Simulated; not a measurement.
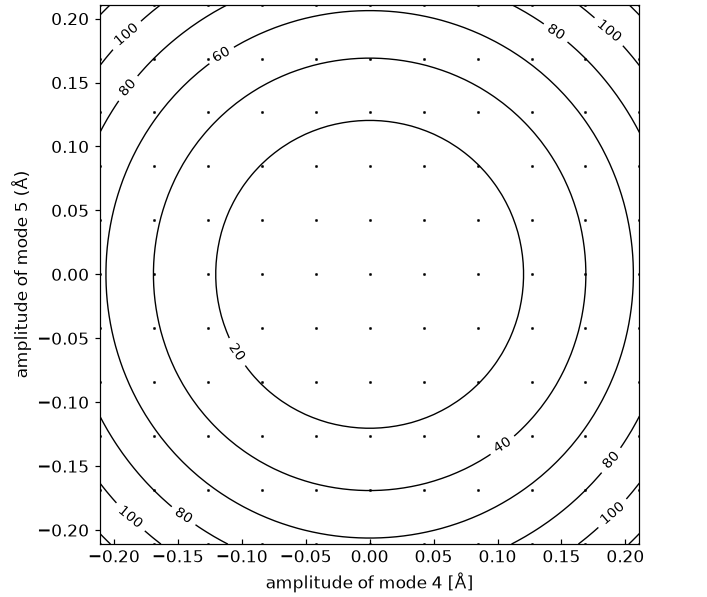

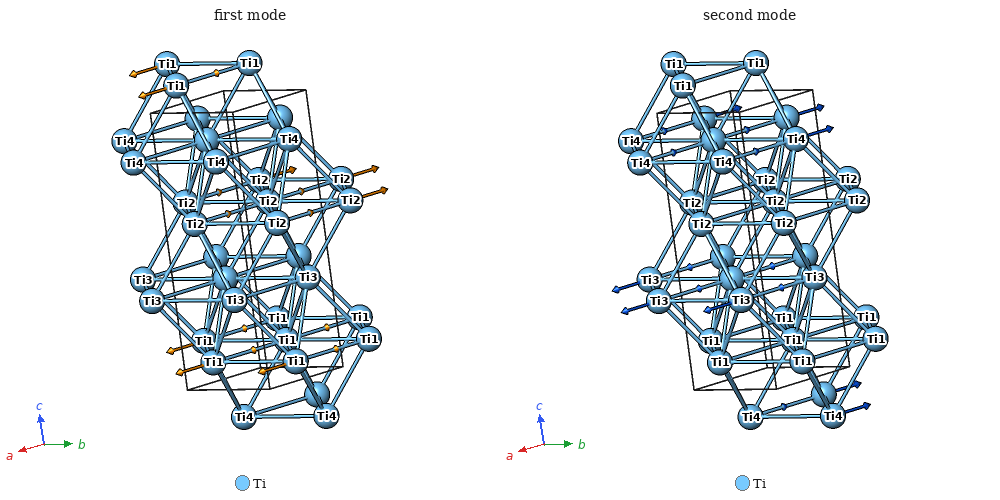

Energy landscape of Ti (P6_3/mmc, No. 194; 4 atoms in the cell). 
- The energy is mapped over two normal modes frozen in (zone-centre modes of the 4-atom cell of this scan, which folds in the wave vector (0, 0, 1/2) of the primitive cell).
- First axis: amplitude of mode 4 (88 cm⁻¹), largest displacement. Second axis: amplitude of mode 5 (88 cm⁻¹), largest displacement.
- Nothing is relaxed (the cell and all other modes fixed).
- Grid: 11 × 11 points; 21 points were computed and 100 follow by symmetry.
- Points are written as (first, second).
- Energies are in meV per cell, from the lowest grid point.
- Method: DFT PBEsol, scalar-relativistic, plane waves, PAW. Settings: cutoff 520 eV, k-mesh 18×18×6 in the order of the run's cell vectors, gaussian smearing 0.15 eV, no spin polarisation.

The picture shows contour lines labelled in meV, dots at the grid points. Between grid points the surface is interpolated. The second picture is the structure at the lowest point

**Where are the wells?**

The lowest grid point is at (0.000 Å, 0.000 Å). It is the only kind of minimum in the scanned range. The highest grid point, (−0.211 Å, −0.211 Å), lies 125 meV above the lowest.

Each point was launched as `dft run input.yaml --threads 4 --pin off --max-ram 8192MiB --backend cpu --events-out ev --progress --plain --runs-dir out`. The whole map (21 points run) took 11 min on 4 threads of AMD EPYC 7R43 64-Core Processor (Zen 3), on a shared host.

PAW datasets: the set soft_1.
